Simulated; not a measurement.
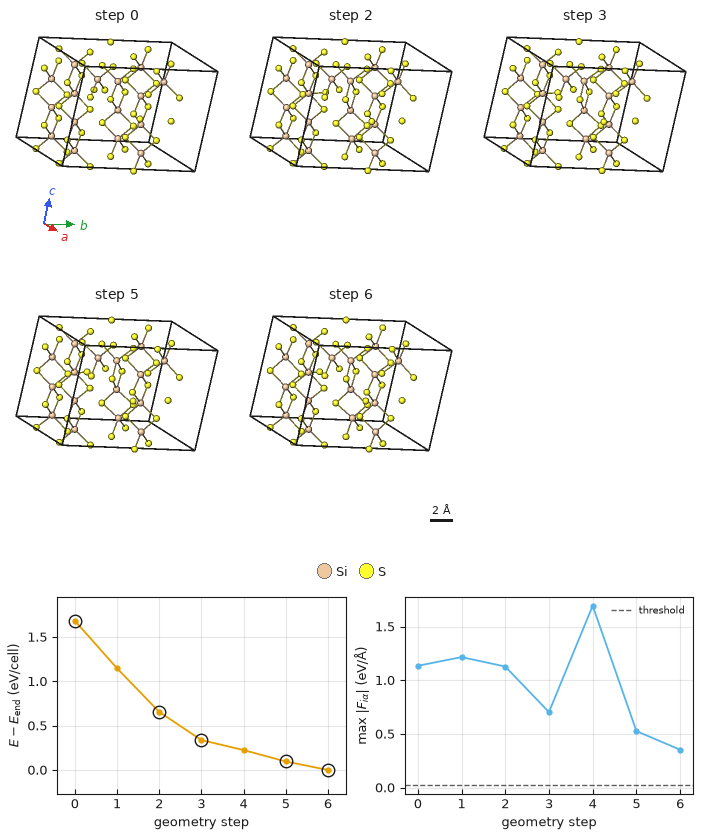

Frames of a relaxation of a defect cell of composition Si₁₆S₃₃, marked on the history of the run. Style: ball-and-stick. Shown: the cell of the calculation, reduced to other axes (origin shifted), slightly off an axis. Lengths and directions refer to the drawn axes.

Case: S interstitial, charge +0, atoms relaxed at the host's cell.

Theory: DFT PBE, scalar-relativistic, plane waves, PAW. Settings: plane-wave cutoff 420 eV; k-point mesh 2 × 2 × 2; occupations gaussian; smearing width 0.01 eV; no spin polarisation; atoms relaxed in a fixed cell; force threshold 0.025 eV/Å; at most 45 steps.

Describe the path.

Answer. The run was cut off at its time limit before the relaxation converged, so the last structure is only a point on the way. An S atom moves most: 0.90 Å roughly along [2 −3 −1]. By element the largest moves are S 0.90 Å, Si 0.22 Å. The cell stays as it was. Among the contacts that change: S–S 2.825 → 1.984 Å, S–Si 3.020 → 3.557 Å, S–S 2.860 → 3.344 Å, S–Si 2.149 → 2.248 Å. New near contacts form: S–S (2.82 → 1.98 Å). Bond angles that change, for instance: S–Si–S 115.1° → 121.4°, Si–S–Si 81.2° → 85.9°, S–Si–S 114.9° → 110.9°. After 6 geometry steps the energy has fallen by 1.684 eV per cell of the calculation. Largest force component: 1.1 eV/Å at the start, 0.35 eV/Å at the end. The run took 9.5 min on 4 threads of Arm Neoverse V1, with other jobs on the host, peak memory 4.3 GiB. From step 0 to 2: an S atom moves most (0.38 Å), energy −1.029 eV per cell of the calculation. From step 2 to 3: an S atom moves most (0.19 Å), energy −0.318 eV per cell of the calculation. From step 3 to 5: an S atom moves most (0.34 Å), energy −0.242 eV per cell of the calculation. From step 5 to 6: an S atom moves most (0.20 Å), energy −95.5 meV per cell of the calculation.

```json
{"step": "0", "E − E(0), meV/atom": "0.00", "largest force component, eV/Å": "1.1341"}
{"step": "1", "E − E(0), meV/atom": "-10.95", "largest force component, eV/Å": "1.2150"}
{"step": "2", "E − E(0), meV/atom": "-20.99", "largest force component, eV/Å": "1.1276"}
{"step": "3", "E − E(0), meV/atom": "-27.48", "largest force component, eV/Å": "0.7028"}
{"step": "4", "E − E(0), meV/atom": "-29.79", "largest force component, eV/Å": "1.6938"}
{"step": "5", "E − E(0), meV/atom": "-32.41", "largest force component, eV/Å": "0.5260"}
{"step": "6", "E − E(0), meV/atom": "-34.36", "largest force component, eV/Å": "0.3524"}
```
